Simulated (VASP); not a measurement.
System: GaSe, space group P6_3/mmc (No. 194), 8 atoms in the cell.

```cif
data_structure
_symmetry_space_group_name_H-M 'P 1'
_symmetry_Int_Tables_number 1
_cell_length_a 3.7420
_cell_length_b 3.7420
_cell_length_c 15.9190
_cell_angle_alpha 90.000
_cell_angle_beta 90.000
_cell_angle_gamma 120.000
_cell_volume 193.04
loop_
_atom_site_label
_atom_site_type_symbol
_atom_site_fract_x
_atom_site_fract_y
_atom_site_fract_z
_atom_site_occupancy
Se1 Se 0.66667 0.33333 0.40000 1
Se2 Se 0.33333 0.66667 0.90000 1
Se3 Se 0.66667 0.33333 0.10000 1
Se4 Se 0.33333 0.66667 0.60000 1
Ga1 Ga 0.66667 0.33333 0.82300 1
Ga2 Ga 0.33333 0.66667 0.32300 1
Ga3 Ga 0.66667 0.33333 0.67700 1
Ga4 Ga 0.33333 0.66667 0.17700 1
```

Computed with VASP: revPBE, VASP PAW PBE potentials, release 64 (Se, Ga_d), no spin polarisation, no spin-orbit coupling, 6×6×2 k mesh, 520 eV cutoff, Fermi-Dirac smearing of 0.05 eV.

Predict the main features of the band structure. The path is Γ–M–K–Γ–A–L–H–A|L–M|K–H.

A semiconductor. The gap along this path is 1.31 eV and direct: both edges lie at Γ. At M the lowest conduction band lies only 0.03 eV higher. The top valence level at Γ is a single band, not degenerate (spin aside). The top valence band spans 2.2 eV and the lowest conduction band 1.5 eV. The direct gaps are 3.57 eV at K, 3.24 eV at M and 3.57 eV at H.

The PAW data sets were made with another functional. Spin-orbit coupling is left out, which matters for Se. LDA, GGA and most meta-GGA functionals understate gaps. The cell is at 5 GPa in this functional.

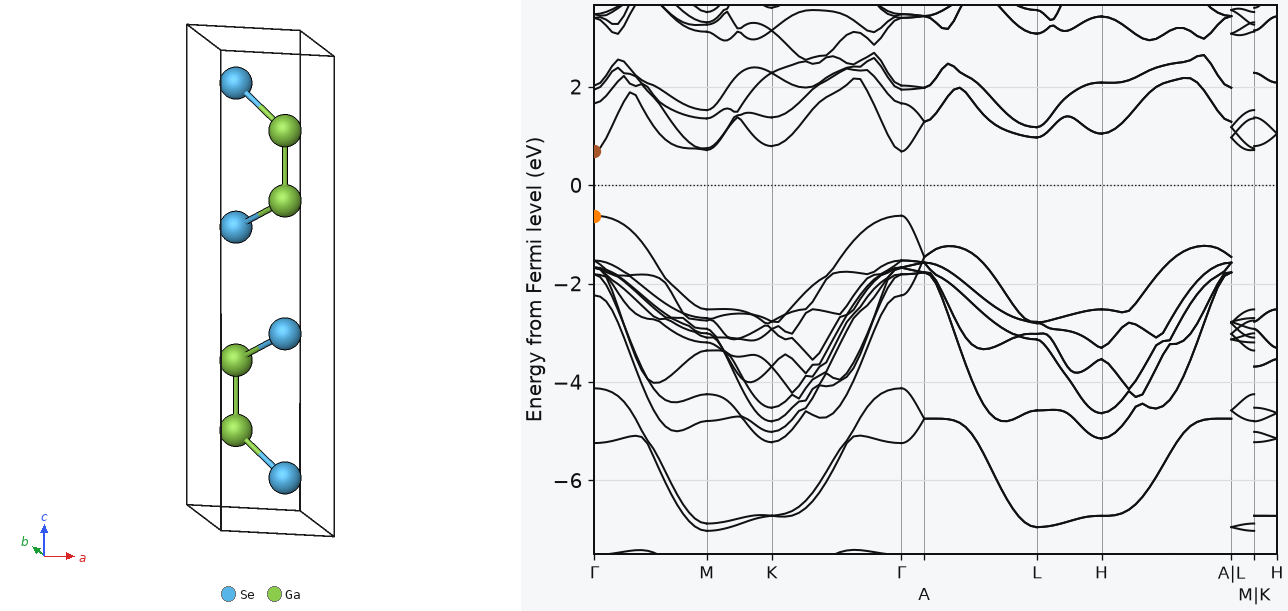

Band structure, beside the structure. Energies are counted from the Fermi level.

Cost: the revPBE band structure behind this (8 atoms in its input) took 13 min of wall time on one MPI rank of AMD EPYC 9R45 (Zen 5). Launch command: `mpirun -np 1 vasp_std > vasp.out`. The host was shared, so the time is rough.
